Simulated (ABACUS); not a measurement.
## GaAs: 7 runs along one coordinate

System: GaAs (F-43m, 2 atoms in the cell).
Method: Kohn-Sham DFT of a periodic cell, PBE, PseudoDojo NC SR 0.4.1 PBE standard, no spin polarisation (ABACUS 3.10.1).

The 7 runs differ only in the geometry, by an even scaling of the cell at fixed fractional positions. The structure derives from an entry of the Crystallography Open Database.

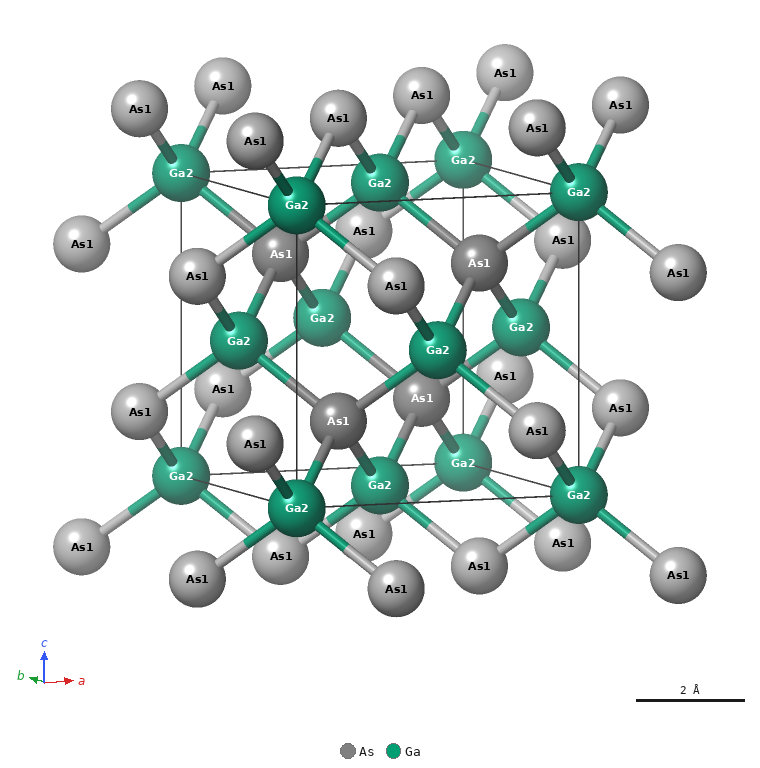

Figure 1. The structure of run 4 (ball-and-stick view of the cell 4 times as large as that of the calculation, set on its symmetry axes, seen at an oblique angle; neighbours outside the cell are drawn fainter; atoms are numbered from 1 in the order of the input).

## Input of run 4
```
INPUT_PARAMETERS
suffix              GaAs
calculation         scf
basis_type          lcao
pseudo_dir          ./
orbital_dir         ./
symmetry            1
dft_functional      pbe
ecutwfc             100
pseudo_rcut         10
nspin               1
nbands              18
ks_solver           genelpa
smearing_method     fd
smearing_sigma      0.00367493
scf_thr             1e-07
scf_nmax            100
mixing_type         broyden
mixing_beta         0.7
cal_force           1
cal_stress          1
out_mul             1
```

## File STRU of run 4
```
ATOMIC_SPECIES
As 74.9216 As.upf
Ga 69.7230 Ga.upf

NUMERICAL_ORBITAL
As_confined-atom_7au_2s2p2d.orb
Ga_confined-atom_8au_2s2p2d.orb

LATTICE_CONSTANT
1.8897261246

LATTICE_VECTORS
0.0000000000 2.8268500000 2.8268500000
2.8268500000 0.0000000000 2.8268500000
2.8268500000 2.8268500000 0.0000000000

ATOMIC_POSITIONS
Direct

As
0.0
1
0.7500000000 0.7500000000 0.7500000000 1 1 1

Ga
0.0
1
0.0000000000 0.0000000000 0.0000000000 1 1 1
```

## File KPT of run 4
```
K_POINTS
0
Gamma
8 8 8 0 0 0
```

Command:
```bash
OMP_NUM_THREADS=1 mpirun -np 4 abacus > log
```

Lattice vectors (Å) and fractional positions of run 4:
```
   0.000000    2.826850    2.826850
   2.826850    0.000000    2.826850
   2.826850    2.826850    0.000000
As  0.750000  0.750000  0.750000
Ga  0.000000  0.000000  0.000000
```

Run 6 differs from it as follows:
```diff
-0.0000000000 2.8268500000 2.8268500000
-2.8268500000 0.0000000000 2.8268500000
-2.8268500000 2.8268500000 0.0000000000
+0.0000000000 2.8640496607 2.8640496607
+2.8640496607 0.0000000000 2.8640496607
+2.8640496607 2.8640496607 0.0000000000
```

## Results, with one run withheld

| run | volume per atom (Å³) | free energy per atom, from the lowest run given (meV) | pressure (GPa) | gap on the mesh (eV) |
| --- | --- | --- | --- | --- |
| 1 | 21.234 | 82.39 | 10.44 | 1.20 |
| 2 | 21.686 | 56.07 | 8.28 | 1.02 |
| 3 | 22.138 | 35.49 | 6.34 | 0.85 |
| 4 | 22.590 | 20.16 | 4.60 | 0.68 |
| 5 | 23.041 | 9.40 | 3.04 | 0.53 |
| 6 | 23.493 | ? | ? | ? |
| 7 | 23.945 | 0.00 | 0.39 | 0.23 |

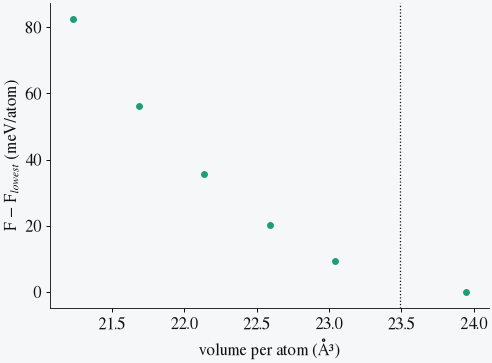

Figure 2. Free energy per atom of the runs given; the dotted line marks run 6.

Estimate the energy of run 6 from the others.

A cubic polynomial in V^(−2/3) (the Birch–Murnaghan form), fitted to the 6 runs given, misses them by at most 0.03 meV per atom. With x = V^(−2/3) − 0.12581 Å⁻², it reads F = 25.697 + 8789.2 x + 7.5867e+05 x² + 2.0978e+06 x³ (meV per atom). At run 6 it gives 2.84 meV per atom, and the run itself gives 2.85. The slope of the fit gives a pressure −dF/dV of 1.65 GPa there, and the run prints 1.64 GPa. The fit has no minimum inside this range. The gap on the mesh goes, without turning, from 1.20 eV in run 1 to 0.23 eV in run 7; run 6 has 0.37 eV. These are gaps of this functional on this mesh, which can miss the band edges; they aren't the measured gap.

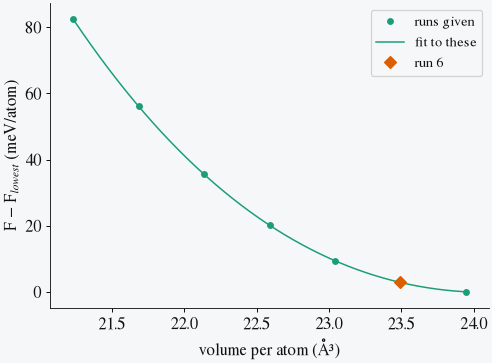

Figure 3. The fit and the withheld run.

## Some lines of the output (run 6)
```
[...]
 E_Fermi        0.5990813927         8.1509205069
 E_Fermi        0.6183101809         8.4125415921
 E_Fermi        0.6196543615         8.4308301063
 E_Fermi        0.6228863815         8.4748039946
 E_Fermi        0.6232752435         8.4800947336
 E_Fermi        0.6233962550         8.4817411804
 E_Fermi        0.6234166099         8.4820181224
 E_Fermi        0.6234161365         8.4820116811
 E_KS(sigma->0) -365.1170855713      -4967.6728009230
 E_Fermi        0.6234165154         8.4820168367
 final etot is -4967.6728414 eV
 EFERMI = 8.4820168367 eV
 TOTAL-PRESSURE: 16.353779 KBAR
 !FINAL_ETOT_IS -4967.6728414347890066 eV
```

Notes: Points of doubt noted for this run: home made orbitals.

Wall time of the runs with 2 atoms in the input: PBE equation of state (6 runs), 2.8 to 3.5 s each; PBE single point, 3.6 s. They ran on 4 MPI ranks of Intel Xeon Platinum 8581C (Emerald Rapids). This isn't a like-for-like benchmark. The hosts were shared with other jobs, which can slow a run.
